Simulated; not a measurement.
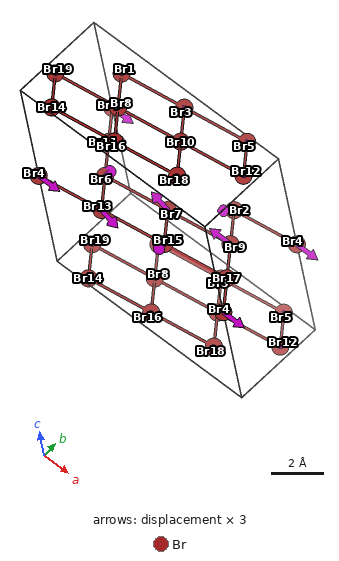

This is a relaxation of a defect cell of composition Br. The starting structure is drawn; purple arrows show the displacements, magnified 3 times.

The picture is a ball-and-stick view of the cell of the calculation (origin shifted), seen slightly off an axis.

Case: Br vacancy, atoms relaxed.

Theory: DFT PBE+D3(BJ), scalar-relativistic, plane waves, PAW.

Input
```yaml
crystal:
  lattice:
    - [8.5299012124, 2.8433004041, 0.0]
    - [2.8433004041, -8.5299012124, 0.0]
    - [-5.6866008082, 2.8433004041, -7.1064215764]
  atoms:
    - { symbol: Br, position: [0.1, 0.7, 0.0] }
    - { symbol: Br, position: [0.55, 0.85, 0.5] }
    - { symbol: Br, position: [0.4, 0.8, 0.0] }
    - { symbol: Br, position: [0.85, 0.95, 0.5] }
    - { symbol: Br, position: [0.7, 0.9, 0.0] }
    - { symbol: Br, position: [0.05, 0.35, 0.5] }
    - { symbol: Br, position: [0.35, 0.45, 0.5] }
    - { symbol: Br, position: [0.2, 0.4, 0.0] }
    - { symbol: Br, position: [0.65, 0.55, 0.5] }
    - { symbol: Br, position: [0.5, 0.5, 0.0] }
    - { symbol: Br, position: [0.95, 0.65, 0.5] }
    - { symbol: Br, position: [0.8, 0.6, 0.0] }
    - { symbol: Br, position: [0.15, 0.05, 0.5] }
    - { symbol: Br, position: [0.0, 0.0, 0.0] }
    - { symbol: Br, position: [0.45, 0.15, 0.5] }
    - { symbol: Br, position: [0.3, 0.1, 0.0] }
    - { symbol: Br, position: [0.75, 0.25, 0.5] }
    - { symbol: Br, position: [0.6, 0.2, 0.0] }
    - { symbol: Br, position: [0.9, 0.3, 1.0] }
basis:
  ecutwfc: 420
kpoints:
  mp_grid: { grid: [4, 4, 4] }
hamiltonian:
  xc: pbe
  dispersion: d3bj
scf:
  occupations: { method: gaussian, width: 0.1 }
output:
  forces: true
  stress: true
  eigenvalues: true
  write_density: true
  write_potential: true
  elf: true
  volumetric_format: npy
relax:
  adjacent_minimum: "off"
  f_tol: 0.02
  max_steps: 50
```

Command:
```bash
dft run input.yaml --threads 4 --pin off --max-ram 9216MiB --backend cpu --events-out ev --progress --plain --runs-dir out
```

Question: What happened in the run?

Answer: The largest moves, 0.37 Å, are those of Br2, Br7, Br11 and Br13. Br7 goes along [−2 1 0]. The lattice vectors keep their values. Near-neighbour distances that change, for instance: Br2–Br4 2.843 → 3.432 Å, Br13–Br15 2.843 → 2.457 Å, Br15–Br17 2.843 → 2.978 Å, Br2–Br15 2.843 → 2.782 Å. Bond angles that change, for instance: Br11–Br6–Br17 90.0° → 99.2°, Br7–Br6–Br17 180.0° → 171.5°. Over 6 accepted moves (8 points after the start) the energy falls by 1.175 eV per cell of the calculation. The largest force component goes from 0.94 to 0.016 eV/Å. The line search rejected the trial step at point 4 of the run, counted from 0. 1 step only repeated the SCF at the same geometry.

Limits of the set-up: the cell has an odd number of electrons but was run without spin polarisation.

The PBE+D3(BJ) relaxation behind this (19 atoms in its input) took 2.5 min on 4 threads of Arm Neoverse V1, with a peak memory of 1.7 GiB. The host was shared with other jobs. The program was a development build.
